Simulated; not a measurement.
# TiGa15O24 (cell with a defect): what the fields show

Input file:

```
crystal:
  lattice:
    - [4.824707655, -1.5417565249, 5.7191861549]
    - [6.2274305649, 4.6252695746, 0.0114918237]
    - [-1.4027229099, 6.1670260995, 5.7076943312]
  atoms:
    - { symbol: Ti, position: [0.7186000541, 0.4677976371, 0.0776277896], spin: 3.0 }
    - { symbol: Ga, position: [0.9688430154, 0.2141992086, 0.8273275561] }
    - { symbol: Ga, position: [0.4639608339, 0.7165267906, 0.3319413133] }
    - { symbol: Ga, position: [0.2148303801, 0.9640785318, 0.5796042833] }
    - { symbol: Ga, position: [0.0352596461, 0.7836565601, 0.1696773064] }
    - { symbol: Ga, position: [0.2839538059, 0.534257123, 0.9196614688] }
    - { symbol: Ga, position: [0.7855622085, 0.0339820604, 0.4200430152] }
    - { symbol: Ga, position: [0.5353280179, 0.285049488, 0.6699115488] }
    - { symbol: Ga, position: [0.9032316236, 0.4133036657, 0.4175932631] }
    - { symbol: Ga, position: [0.1557764735, 0.1604348254, 0.1651487894] }
    - { symbol: Ga, position: [0.6490971378, 0.6687041281, 0.6596729618] }
    - { symbol: Ga, position: [0.3986257374, 0.9186600467, 0.9101175737] }
    - { symbol: Ga, position: [0.8488792993, 0.8366032843, 0.8343514426] }
    - { symbol: Ga, position: [0.0988398193, 0.5829015867, 0.5876119987] }
    - { symbol: Ga, position: [0.5983695805, 0.0808013755, 0.0873207681] }
    - { symbol: Ga, position: [0.3477959132, 0.3314629961, 0.3377624944] }
    - { symbol: O, position: [0.4274424308, 0.9021624864, 0.6794611233] }
    - { symbol: O, position: [0.6789351368, 0.6494647501, 0.4301825191] }
    - { symbol: O, position: [0.1778637918, 0.1512194655, 0.9319329965] }
    - { symbol: O, position: [0.9279151596, 0.3965248618, 0.1835162802] }
    - { symbol: O, position: [0.3230717264, 0.3497957617, 0.5675295969] }
    - { symbol: O, position: [0.5732824411, 0.1002109639, 0.3169533705] }
    - { symbol: O, position: [0.0693594339, 0.5979005195, 0.8203756636] }
    - { symbol: O, position: [0.8220115924, 0.8473549636, 0.0680883799] }
    - { symbol: O, position: [0.6598803996, 0.6876408541, 0.8993067286] }
    - { symbol: O, position: [0.9120249654, 0.4347368118, 0.6516783597] }
    - { symbol: O, position: [0.4120012946, 0.9333058146, 0.1520273591] }
    - { symbol: O, position: [0.1619411966, 0.1832077663, 0.4018549283] }
    - { symbol: O, position: [0.0889487697, 0.5629374309, 0.3473747999] }
    - { symbol: O, position: [0.3381013656, 0.3141026048, 0.0985113928] }
    - { symbol: O, position: [0.8380183308, 0.8143960796, 0.5981639943] }
    - { symbol: O, position: [0.5881361445, 0.0651629908, 0.8486119153] }
    - { symbol: O, position: [0.7505771554, 0.2418541349, 0.5055152261] }
    - { symbol: O, position: [0.0001930902, 0.991585698, 0.2549233101] }
    - { symbol: O, position: [0.500985353, 0.4919364367, 0.7565316973] }
    - { symbol: O, position: [0.2513624211, 0.741146372, 0.0057965806] }
    - { symbol: O, position: [1.0002648659, 0.0075584572, 0.7437234163] }
    - { symbol: O, position: [0.2489502923, 0.7566626529, 0.4948271008] }
    - { symbol: O, position: [0.7522003777, 0.2595308678, 0.9945083771] }
    - { symbol: O, position: [0.5045039788, 0.5075926536, 0.2418999608] }
  host:
    lattice:
      - [6.2274305649, -1.5417565249, 0.0114918237]
      - [6.2274305649, 1.5417565249, 0.0114918237]
      - [-1.4027229099, 0.0, 5.7076943312]
    atoms:
      - { symbol: Ga, position: [0.0899134337, 0.0899134337, 0.7947233182] }
      - { symbol: Ga, position: [0.9100865663, 0.9100865663, 0.2052766818] }
      - { symbol: Ga, position: [0.6585007298, 0.6585007298, 0.3141978914] }
      - { symbol: Ga, position: [0.3414992702, 0.3414992702, 0.6858021086] }
      - { symbol: O, position: [0.1634883772, 0.1634883772, 0.1092060601] }
      - { symbol: O, position: [0.8365116228, 0.8365116228, 0.8907939399] }
      - { symbol: O, position: [0.1737013131, 0.1737013131, 0.5643594336] }
      - { symbol: O, position: [0.8262986869, 0.8262986869, 0.4356405664] }
      - { symbol: O, position: [0.4960195698, 0.4960195698, 0.256681363] }
      - { symbol: O, position: [0.5039804302, 0.5039804302, 0.743318637] }
basis:
  ecutwfc: 420
  xc_grid: 2
kpoints:
  mp_grid: { grid: [2, 2, 2], shift: [0.5, 0.5, 0.5] }
hamiltonian:
  xc: pbe
scf:
  occupations: { method: gaussian, width: 0.01 }
output:
  forces: true
  stress: false
  eigenvalues: true
  populations: true
  charged_corrections:
    defect_position: [0.71479673, 0.46503013, 0.07992658]
    epsilon:
      - [11.4997, 0.0, -0.5629]
      - [0.0, 11.6472, 0.0]
      - [-0.5629, 0.0, 13.7962]
  write_density: true
  write_potential: true
  elf: true
  volumetric_format: npy
magnetization:
  spin_polarized: true
relax:
  adjacent_minimum: "off"
  f_tol: 0.025
  max_steps: 60
```

Launched as:

```sh
dft run input.yaml --threads 8 --pin off --max-ram 22528MiB --backend cpu --events-out ev --progress --plain --runs-dir out
```

The fields are those of the relaxed geometry.

Spin-polarised.

Theory: DFT PBE, scalar-relativistic, plane waves, PAW.

In a PAW calculation such maps are meaningful between the atoms, not at the nuclei.

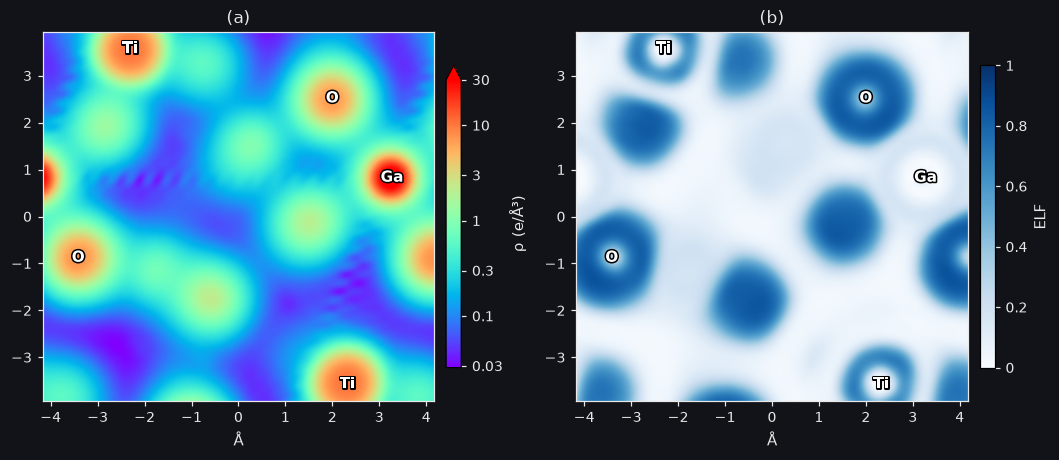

Figure 1. (a) valence charge density (pseudo); (b) ELF on the (001) plane of the calculation cell.

> Describe what can be read from this map.

Atoms in the plane: Ti, Ga and O.
Atoms just off the plane (Ga, 0.7 Å away and O, 0.6 Å away) can leave unmarked features too.
Between the atoms the lowest density in this plane is 0.03 e/Å³.
The features right at Ti lie inside the PAW spheres, where the map follows smoothed inner orbitals and isn't to be read closely.

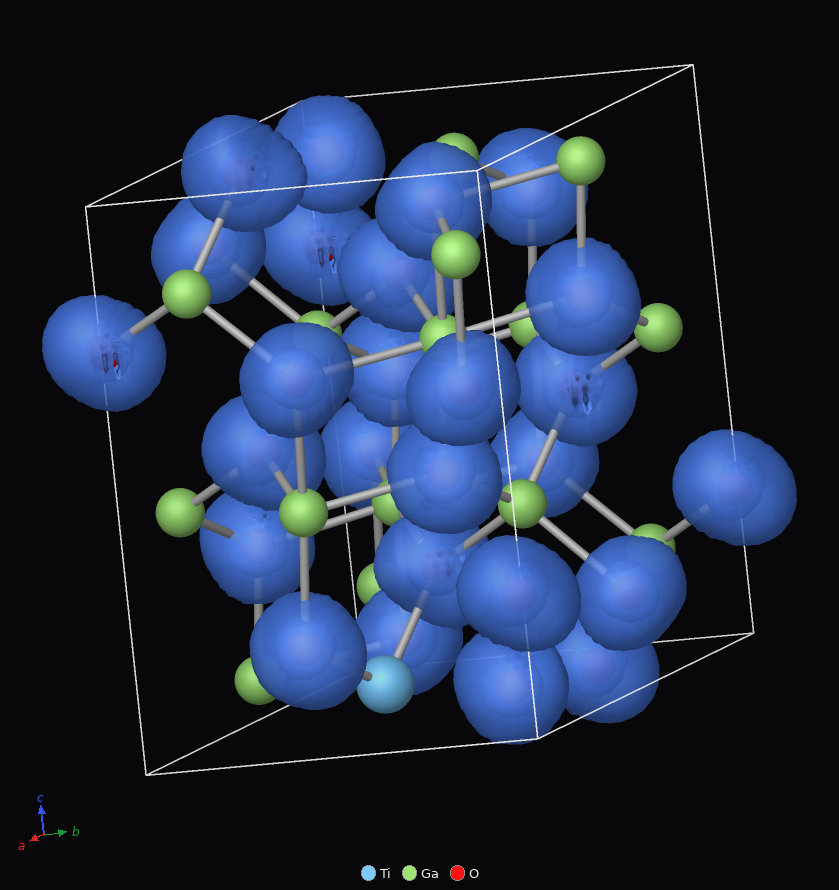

Figure 2. Isosurface of the ELF at 0.75 (blue), seen slightly off an axis. Only the valence region is drawn (cores and ρ < 0.01 e/Å³ removed). Sticks mark near contacts.

> What do the ELF domains correspond to?

At this value the surface marks out 24 regions wrapped around O (the valence shell of each), counted in one cell of 40 atoms. Any copies at cell faces, edges or corners count once. Along the contacts the grid gives the following. Ti–O (1.85 Å): the ELF peaks at about 0.80 in the valence shell of O, 0.6 Å from its nucleus, and is about 0.25 at the midpoint: no shared electron pair shows on this line. Ga–O (1.85 Å): the ELF peaks at about 0.80 in the valence shell of O, 0.6 Å from its nucleus, and is about 0.40 at the midpoint.

> Does the calculation give a band gap?

It has no gap at the Fermi level at this level of theory.

The PBE relaxation behind this (40 atoms in its input) took 85 s of wall time on 8 threads of Arm Neoverse V1, with a peak memory of 3.7 GiB. The machine was shared with other jobs. The program was a development build.
